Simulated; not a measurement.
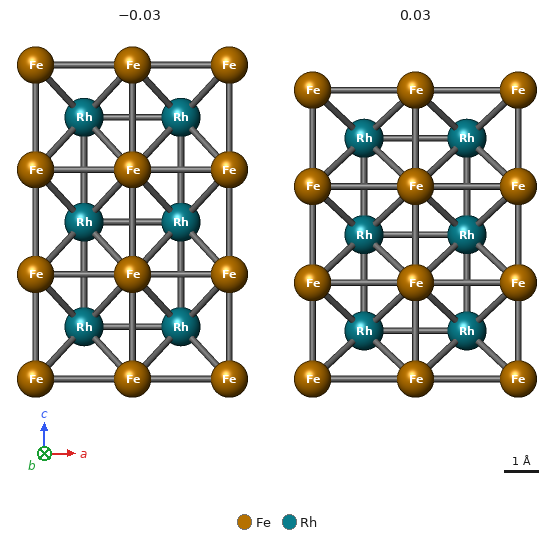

Solid FeRh (set up in Pm-3m), under biaxial strain in the a–b plane (c relaxed, atoms fixed by symmetry), with energies (extrapolated to zero smearing) counted from the relaxed crystal, which is the row at zero. The picture shows the first and the last member. Style: ball-and-stick. Shown: the cell of the calculation, repeated 2 × 1 × 3 with one cell outlined, along the b axis.

Computed with an electronic-structure code: DFT PBE, scalar-relativistic, plane waves, PAW. Set-up: plane-wave cutoff 420 eV; k-point mesh 14 × 14 × 14; occupations gaussian; smearing width 0.1 eV; collinear spin; force threshold 0.008 eV/Å.

```json
{"strain": "−0.03", "energy (meV/atom)": "14.00", "a (Å)": "2.918", "c (Å)": "3.152"}
{"strain": "−0.015", "energy (meV/atom)": "3.99", "a (Å)": "2.963", "c (Å)": "3.071"}
{"strain": "0.0", "energy (meV/atom)": "0.00", "a (Å)": "3.008", "c (Å)": "3.008"}
{"strain": "0.015", "energy (meV/atom)": "?", "a (Å)": "?", "c (Å)": "?"}
{"strain": "0.03", "energy (meV/atom)": "15.58", "a (Å)": "3.099", "c (Å)": "2.900"}
```

Question: One row is withheld. What does the calculation give there?

Answer: A parabola through three neighbouring rows (−0.015, 0.0, 0.03) gives, with Lagrange weights, (−0.3333)(3.99) + (1.0000)(0.00) + (0.3333)(15.58) = 3.86 meV/atom. The calculation gives 4.01 meV/atom (a = 3.053 Å, c = 2.952 Å). The estimate is 0.15 meV/atom too low. From the first member to the last: Rh–Rh 3.152 → 2.900 Å, Fe–Fe 3.152 → 2.900 Å, Fe–Fe 2.918 → 3.099 Å.

The whole series:

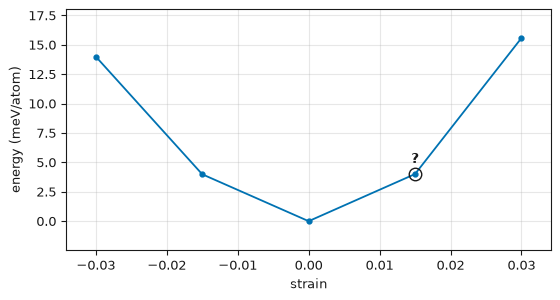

The cells carry a magnetic moment (4.2 to 4.2 μB per cell, summed over the sites, first to last member); only the order that this cell allows was tried.

Wall-clock times with 2 atoms in the input, where recorded: PBE single point, 15 s; PBE cell relaxation (4 runs), 2.9 to 3.9 min each. They ran on one thread (processor not recorded). The times give a sense of scale, and aren't a controlled comparison. The program was a development build.
